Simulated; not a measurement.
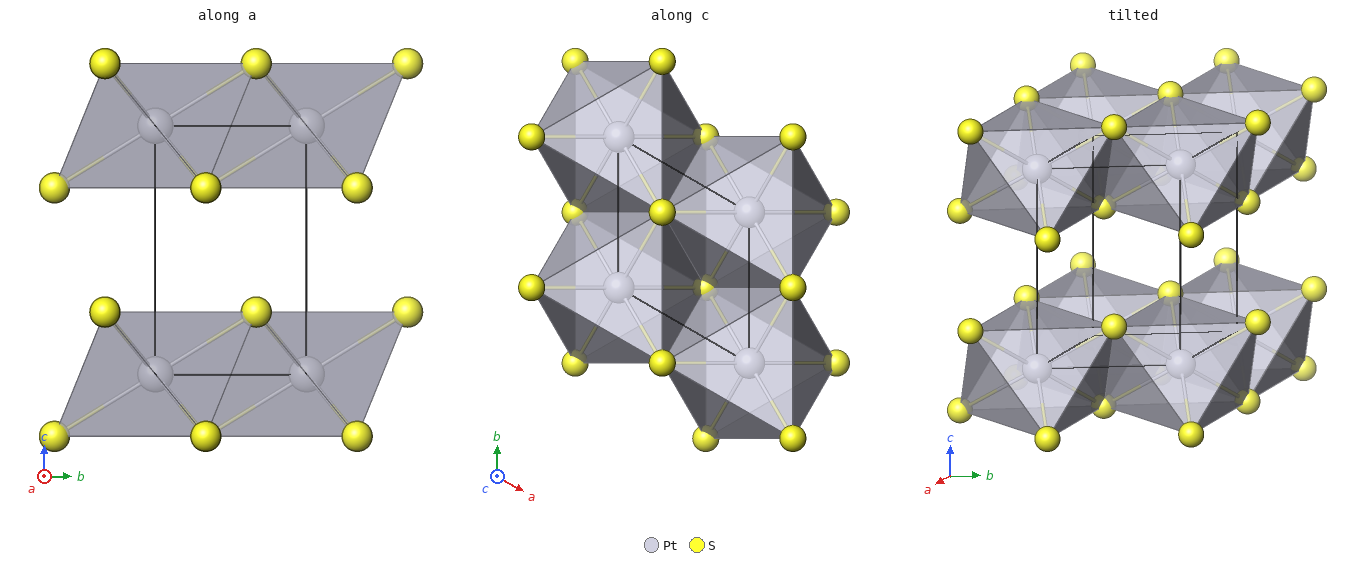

The crystal in a polyhedral representation, seen along the a axis, along the c axis and slightly off an axis. The box is the conventional unit cell; atoms on or close to its faces, edges and corners are drawn wherever they repeat. Some neighbours outside the box are added.

Give a description of the structure.

The solid is PtS$_{2}$. It belongs to space group P-3m1 (No. 164) and has a primitive hexagonal lattice. In terms of structure types, this is cadmium iodide (CdI₂, 1T) type. With Z = 1, the cell contains 1 Pt, 2 S. The polyhedra are PtS6 octahedra; they share edges. The coordination shell of Pt holds six S in a distorted octahedral arrangement. The neighbours of S are three Pt in a trigonal pyramidal arrangement. The contacts within bonding distance build PtS2 layers parallel to (001).

The model was built from a structure as deposited in the Crystallography Open Database. Earlier steps of the study, as a rule a relaxation of our own, may have changed the cell and positions, so they can lie some per cent off the listed ones. It was run through an electronic-structure code as a DFT input.

Time and hardware: the PBE single point behind this (3 atoms in its input) needed 3.4 s of wall time on one thread of Intel Xeon 6975P-C (Granite Rapids), with a peak memory of 0.43 GiB. The command was `dft run input.yaml --threads 1 --pin off --max-ram 2560MiB --backend cpu --events-out ev --progress --plain --runs-dir out`. The host was shared, and the program was a development build.
